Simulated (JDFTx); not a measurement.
## Screening calculation of AlN

The run: screening calculation of AlN (4 atoms in the cell). Method and program: Kohn-Sham DFT of a periodic cell, PBE, PseudoDojo-SR-PBE-0.5-standard, no spin polarisation (JDFTx 1.7.0 (patched build)).

The structure derives from an entry of the Crystallography Open Database.

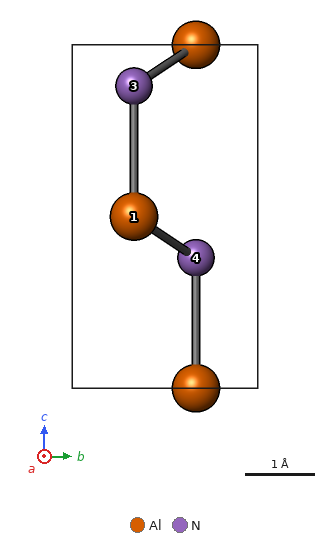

Fig. 1: The structure as given in the input (ball-and-stick view of the cell of the calculation, along the a axis; atoms are numbered from 1 in the order of the input). Near neighbours in the crystal (not all of them lie inside the picture): Al has 4 N at 1.89 Å; N has 4 Al at 1.89 Å.

## Summary

| quantity | value |
| --- | --- |
| outcome | converged |
| space group (tolerance 0.01 Å) | P6₃mc (186) |
| electrons treated | 16 |
| free energy | −662.2758 eV |
| gap on the k-point mesh | 4.22 eV |
| pressure | 3.30 GPa |
| largest force (length of the vector) | 0.148 eV/Å |
| hardware | 1 thread of Arm Neoverse V1, 24 GiB of memory available, shared host |
| wall time | 2.8 min |
| peak memory | 0.21 GiB |

Notes on the run: WARNING: the last solve of the electrons (or of bands or displaced states from it) ended unconverged. Points of doubt noted for this run: coarse mesh. The k-point mesh may be coarse for a cell of this size, so the results may not be converged.

## Input
```
lattice \
    5.8827174260    -2.9413587130     0.0000000000 \
    0.0000000000     5.0945827342     0.0000000000 \
    0.0000000000     0.0000000000     9.4127258268
coords-type Lattice
ion Al     0.6666666667     0.3333333333     0.5000000000 1
ion Al     0.3333333333     0.6666666667     0.0000000000 1
ion N      0.6666666667     0.3333333333     0.8800000000 1
ion N      0.3333333333     0.6666666667     0.3800000000 1

ion-species pseudo/Al.upf
ion-species pseudo/N.upf
elec-cutoff 42 336
elec-ex-corr gga-PBE
exchange-regularization None
kpoint-folding 4 4 2
elec-smearing Fermi 0.0018374661
elec-n-bands 32
symmetries none
electronic-SCF nIterations 100 energyDiffThreshold 1e-09
electronic-minimize nIterations 30 energyDiffThreshold 1e-7
converge-empty-states yes
forces-output-coords Cartesian
polarizability Total 4 8
polarizability-kdiff 0.0000000000 0.2500000000 0.0000000000

dump-name run.$VAR
dump End Ecomponents EigStats BandEigs Kpoints Forces Stress
```

Launch command:
```bash
jdftx -c 1 -i AlN.in -o AlN.out
```

## The program's output
```
*************** JDFTx 1.7.0 (patched build) ***************

Input parsed successfully to the following command list (including defaults):
[... the input with its defaults ...]

---------- Initializing the Grid ----------
R =
[      5.88272     -2.94136            0  ]
[            0      5.09458            0  ]
[            0            0      9.41273  ]
unit cell volume = 282.099
G =
[    1.06808   0.616654         -0  ]
[          0    1.23331          0  ]
[          0         -0    0.66752  ]
Minimum fftbox size, Smin = [  52  52  80  ]
Chosen fftbox size, S = [  54  54  80  ]

---------- Initializing tighter grid for wavefunction operations ----------
R =
[      5.88272     -2.94136            0  ]
[            0      5.09458            0  ]
[            0            0      9.41273  ]
unit cell volume = 282.099
G =
[    1.06808   0.616654         -0  ]
[          0    1.23331          0  ]
[          0         -0    0.66752  ]
Minimum fftbox size, Smin = [  36  36  56  ]
Chosen fftbox size, S = [  36  36  56  ]

---------- Exchange Correlation functional ----------
Initalized PBE GGA exchange.
Initalized PBE GGA correlation.

---------- Setting up pseudopotentials ----------
Width of ionic core gaussian charges (only for fluid interactions / plotting) set to 0

Reading pseudopotential file 'pseudo/Al.upf':
  'Al' pseudopotential, 'PBE' functional
  Generated using ONCVPSP code by D. R. Hamann
  3 valence electrons, 2 orbitals, 6 projectors, 1001 radial grid points, with lMax = 2
    3S    l: 0   occupation:  2.0   eigenvalue: -0.284914
    3P    l: 1   occupation:  1.0   eigenvalue: -0.099668
  Core radius for overlap checks: 1.74 bohrs.

Reading pseudopotential file 'pseudo/N.upf':
  'N' pseudopotential, 'PBE' functional
  Generated using ONCVPSP code by D. R. Hamann
  5 valence electrons, 2 orbitals, 4 projectors, 1001 radial grid points, with lMax = 1
    2S    l: 0   occupation:  2.0   eigenvalue: -0.682907
    2P    l: 1   occupation:  3.0   eigenvalue: -0.260548
  Core radius for overlap checks: 1.31 bohrs.

Initialized 2 species with 4 total atoms.

Folded 1 k-points by 4x4x2 to 32 k-points.

---------- Setting up k-points, bands, fillings ----------
No reducable k-points.
Computing the number of bands and number of electrons
Calculating initial fillings.
nElectrons:  16.000000   nBands: 32   nStates: 32

----- Setting up reduced wavefunction bases (one per k-point) -----
average nbasis = 3669.969 , ideal nbasis = 3667.499

----- Initializing Supercell corresponding to k-point mesh -----
Lattice vector linear combinations in supercell:
[   4   0   0  ]
[   0   4   0  ]
[   0   0   2  ]
Supercell lattice vectors:
[  23.5309  -11.7654  0  ]
[  0  20.3783  0  ]
[  0  0  18.8255  ]

-------- Setting up exchange kernel --------
3D periodic kernel with unmodified G=0.

---------- Setting up ewald sum ----------
Optimum gaussian width for ewald sums = 2.076670 bohr.
Real space sum over 1089 unit cells with max indices [  5  5  4  ]
Reciprocal space sum over 2873 terms with max indices [  6  6  8  ]

---------- Allocating electronic variables ----------
Initializing wave functions:  linear combination of atomic orbitals
Note: number of bands (32) exceeds available atomic orbitals (16)
Al pseudo-atom occupations:   s ( 2 )  p ( 1 )
N pseudo-atom occupations:   s ( 2 )  p ( 3 )
	FillingsUpdate:  mu: +0.475008752  nElectrons: 16.000000
LCAOMinimize: Iter:   0  F: -23.9480847592465373  |grad|_K:  6.858e-03  alpha:  1.000e+00
	FillingsUpdate:  mu: +0.366282299  nElectrons: 16.000000
LCAOMinimize: Iter:   1  F: -24.2560315663591908  |grad|_K:  5.310e-05  alpha:  3.868e-01  linmin:  8.864e-02  cgtest: -3.482e-01
	FillingsUpdate:  mu: +0.365906442  nElectrons: 16.000000
[... 4 lines of inner loops ...]
LCAOMinimize: Iter:   4  F: -24.2560758433652097  |grad|_K:  1.060e-06  alpha:  5.587e-01  linmin:  4.156e-05  cgtest: -4.416e-04
	FillingsUpdate:  mu: +0.366326797  nElectrons: 16.000000
LCAOMinimize: Iter:   5  F: -24.2560758528323959  |grad|_K:  2.061e-07  alpha:  5.145e-01  linmin:  3.015e-05  cgtest:  7.258e-04
LCAOMinimize: Converged (|Delta F|<1.000000e-06 for 2 iters).

-------- Electronic minimization -----------
Will mix electronic density at each iteration.
	FillingsUpdate:  mu: +0.366326797  nElectrons: 16.000000
	FillingsUpdate:  mu: +0.360584271  nElectrons: 16.000000
SCF: Cycle:  0   F: -24.335816218457467   dF: -7.974e-02   |Residual|: 7.239e-02   |deigs|: 7.612e-01
	FillingsUpdate:  mu: +0.300000000  nElectrons: 16.000000
SCF: Cycle:  1   F: -24.338108376679539   dF: -2.292e-03   |Residual|: 3.037e-02   |deigs|: 1.350e-02
	FillingsUpdate:  mu: +0.300000000  nElectrons: 16.000000
SCF: Cycle:  2   F: -24.338173494208203   dF: -6.512e-05   |Residual|: 1.282e-02   |deigs|: 2.947e-03
	FillingsUpdate:  mu: +0.300000000  nElectrons: 16.000000
SCF: Cycle:  3   F: -24.338186653337878   dF: -1.316e-05   |Residual|: 1.685e-03   |deigs|: 9.987e-04
	FillingsUpdate:  mu: +0.300000000  nElectrons: 16.000000
SCF: Cycle:  4   F: -24.338187330487703   dF: -6.771e-07   |Residual|: 3.042e-04   |deigs|: 2.114e-04
	FillingsUpdate:  mu: +0.300000000  nElectrons: 16.000000
SCF: Cycle:  5   F: -24.338187387348654   dF: -5.686e-08   |Residual|: 7.851e-05   |deigs|: 1.133e-04
	FillingsUpdate:  mu: +0.300000000  nElectrons: 16.000000
SCF: Cycle:  6   F: -24.338187395748466   dF: -8.400e-09   |Residual|: 1.722e-05   |deigs|: 9.183e-05
	FillingsUpdate:  mu: +0.300000000  nElectrons: 16.000000
SCF: Cycle:  7   F: -24.338187397480759   dF: -1.732e-09   |Residual|: 6.276e-06   |deigs|: 8.132e-05
	FillingsUpdate:  mu: +0.300000000  nElectrons: 16.000000
SCF: Cycle:  8   F: -24.338187397960311   dF: -4.796e-10   |Residual|: 2.466e-06   |deigs|: 1.194e-04
	FillingsUpdate:  mu: +0.300000000  nElectrons: 16.000000
SCF: Cycle:  9   F: -24.338187398080176   dF: -1.199e-10   |Residual|: 9.721e-07   |deigs|: 8.936e-05
SCF: Converged (|Delta E|<1.000000e-09 for 2 iters).

Setting wave functions to eigenvectors of Hamiltonian
Converging empty states (this may take a while):
EmptyStates: None of the convergence criteria satisfied.
|deigs|: 1.297e-03

# Stress tensor in Cartesian coordinates [Eh/a0^3]:
[ -9.76984e-05  1.34468e-10 -1.27776e-10  ]
[  1.34468e-10 -9.76986e-05 -9.56462e-12  ]
[ -1.27776e-10 -9.56462e-12 -0.000141526  ]

# Ionic positions in lattice coordinates:
ion Al   0.666666666700000   0.333333333300000   0.500000000000000 1
ion Al   0.333333333300000   0.666666666700000   0.000000000000000 1
ion N   0.666666666700000   0.333333333300000   0.880000000000000 1
ion N   0.333333333300000   0.666666666700000   0.380000000000000 1

# Forces in Cartesian coordinates:
force Al   0.000000005178135   0.000000020224379  -0.002873832970099 1
force Al  -0.000000003831044  -0.000000002111153  -0.002873862530746 1
force N  -0.000000051674689   0.000000117376365   0.002873485569660 1
force N   0.000000101584047  -0.000000148793797   0.002873511671855 1

# Energy components:
   Eewald =      -21.7432241418276639
       EH =        5.6955591036312523
     Eloc =      -16.0786742715115487
      Enl =       -1.3497824470005180
      Exc =       -8.5000642264186848
 Exc_core =        1.2492274786778930
       KE =       16.3887711063713439
-------------------------------------
     Etot =      -24.3381873980779275
       TS =        0.0000000000022488
-------------------------------------
        F =      -24.3381873980801764

IonicMinimize: Iter:   0  F: -24.338187398080176  |grad|_K:  1.659e-03
IonicMinimize: None of the convergence criteria satisfied after 0 iterations.

#--- Lowdin population analysis ---
# oxidation-state Al +1.089 +1.089
# oxidation-state N -1.025 -1.025

Dumping 'run.eigStats' ...
	eMin: -0.295057 at state 0 ( [ +0.000000 +0.000000 +0.000000 ] spin 0 )
	HOMO: +0.261591 at state 0 ( [ +0.000000 +0.000000 +0.000000 ] spin 0 )
	mu  : +0.300000
	LUMO: +0.416566 at state 0 ( [ +0.000000 +0.000000 +0.000000 ] spin 0 )
	eMax: +1.506211 at state 1 ( [ +0.000000 +0.000000 +0.500000 ] spin 0 )
	HOMO-LUMO gap: +0.154975
	Optical gap  : +0.154975 at state 0 ( [ +0.000000 +0.000000 +0.000000 ] spin 0 )
Dumping polarizability matrix:
	Setting up reduced basis at Ecut=4: nbasis = 109 for k = [   0.000   0.250   0.000  ]
	Computing NonInteracting polarizability in plane-wave basis
	Clearing orthogonal wavefunctions (C) to free memory.
	Applying Coulomb kernel
	Forming Coulomb matrix
	Applying Exchange-Correlation kernel
	Forming Exchange-Correlation matrix
	Computing External and Total polarizability matrices in PW basis
	Dumping 'run.epsInvEigs' ... Done.
	head(epsInv): 0.268478   1/head(epsInv): 3.7247
	Computing transformation matrix from PW to Total polarizability eigen-basis
	Transforming output quantities to Total polarizability eigen-basis
	Dumping 'run.pol_*' ... Done.
WARNING: the last solve of the electrons (or of bands or displaced states from it) ended unconverged.
Done!
```

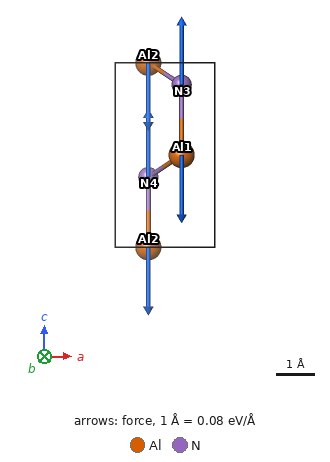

Fig. 2: Forces on the atoms as blue arrows (ball-and-stick view of the cell of the calculation, along the b axis; atoms are numbered from 1 in the order of the input). The largest act on Al1, Al2 (0.15 eV/Å); N3, N4 (0.15 eV/Å). 
